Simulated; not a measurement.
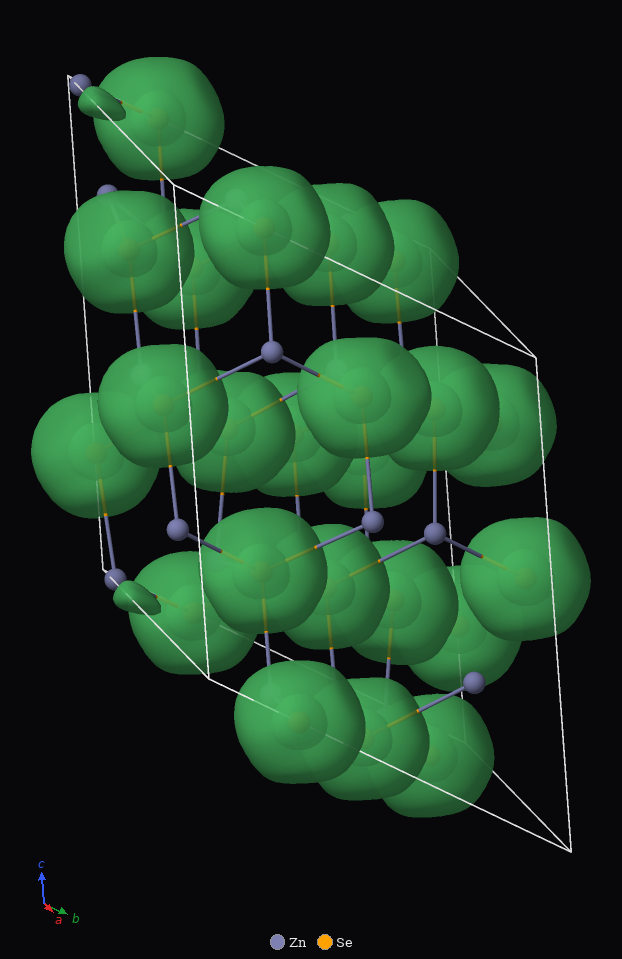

Figure 1: Zn₁₆Se₁₅ (cell with a defect). Isosurface of the ELF at 0.65 (green), seen slightly off an axis. Only the valence region is drawn (cores and ρ < 0.01 e/Å³ removed). Sticks mark near contacts.

The program warned that a starting moment wasn't kept; spin-polarised, but the moments vanished.

Method: DFT PBEsol, scalar-relativistic, plane waves, PAW.

Core electrons are frozen (PAW), and the valence fields are smoothed inside the atomic spheres.

What do the ELF domains correspond to?

The surface consists of 15 regions wrapped around Se (the valence shell of each) and one pocket between the atoms, centred on no nucleus (multi-centre or interstitial), counted in one cell of 31 atoms. Any copies at cell faces, edges or corners count once.

Values along some short contacts:
Zn–Se (2.39 Å): the ELF is about 0.60 at the midpoint. Zn–Se (2.44 Å): the ELF is about 0.60 at the midpoint.

Time and hardware: a run of the PBEsol relaxation behind this (31 atoms in its input) took 12 min of wall time on 8 threads of Arm Neoverse V1, with a peak memory of 6.3 GiB. The host was shared with other jobs. The program was a development build.
